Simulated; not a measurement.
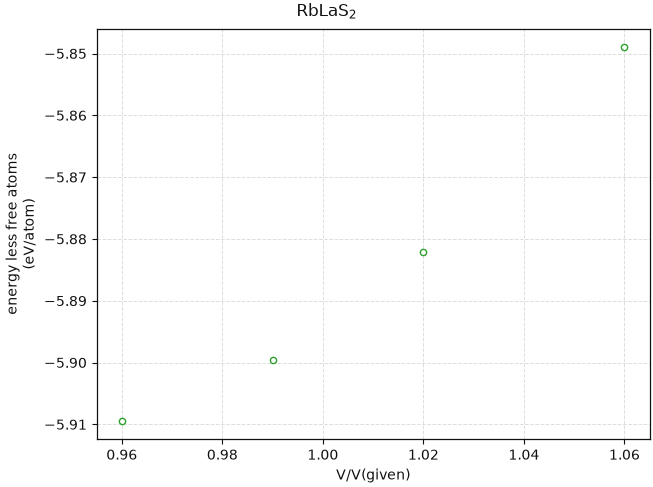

The picture above shows the energy less free atoms against V/V(given) for RbLaS₂, space group R-3m (No. 166).

Starting cell:
```cif
data_structure
_symmetry_space_group_name_H-M 'P 1'
_symmetry_Int_Tables_number 1
_cell_length_a 8.0357
_cell_length_b 8.0357
_cell_length_c 8.0357
_cell_angle_alpha 31.008
_cell_angle_beta 31.008
_cell_angle_gamma 31.008
_cell_volume 122.16
loop_
_atom_site_label
_atom_site_type_symbol
_atom_site_fract_x
_atom_site_fract_y
_atom_site_fract_z
_atom_site_occupancy
Rb1 Rb 0.00000 0.00000 0.00000 1
La1 La 0.50000 0.50000 0.50000 1
S1 S 0.23370 0.23370 0.23370 1
S2 S 0.76630 0.76630 0.76630 1
```

Calculation: periodic Kohn-Sham DFT of a crystal at fixed atoms, scaled to the stated factor times the given cell; pressure positive in compression, energy less spherical unpolarised free atoms. Level: LDA.

method all-electron LAPW; relativity scalar; k mesh 7×7×7; occupations Fermi–Dirac; smearing width 0.01 eV; basis error target 0.5 (meV/atom); nucleus Gaussian.

V(given) is 30.54 Å³/atom.

From this curve and the settings, what does the calculation give for the pressure at the same points?

The pressure falls from −0.962 GPa at V/V(given) 0.96 to −4.988 GPa at 1.06.

```csv
V/V(given),pressure (GPa)
0.96,-0.962
0.99,-2.417
1.02,-3.646
1.06,-4.988
```

Note: no spin-orbit coupling on heavy atoms; the volumes run don't bracket the minimum of the energy, so any equilibrium value is extrapolated; shape and atomic fractions are frozen while scaling, which makes layered, chain and framework solids too stiff.

Time and hardware: 4 timed runs behind this (inputs of 4 atoms) took 67 to 69 s of wall time each, on one thread of Arm Neoverse V1. Launch command: `dft run input.yaml --threads 1 --pin off --max-ram 4096MiB --backend cpu --events-out ev --progress --plain --runs-dir out`. The hosts were shared, so the times are rough. The program was a development build.
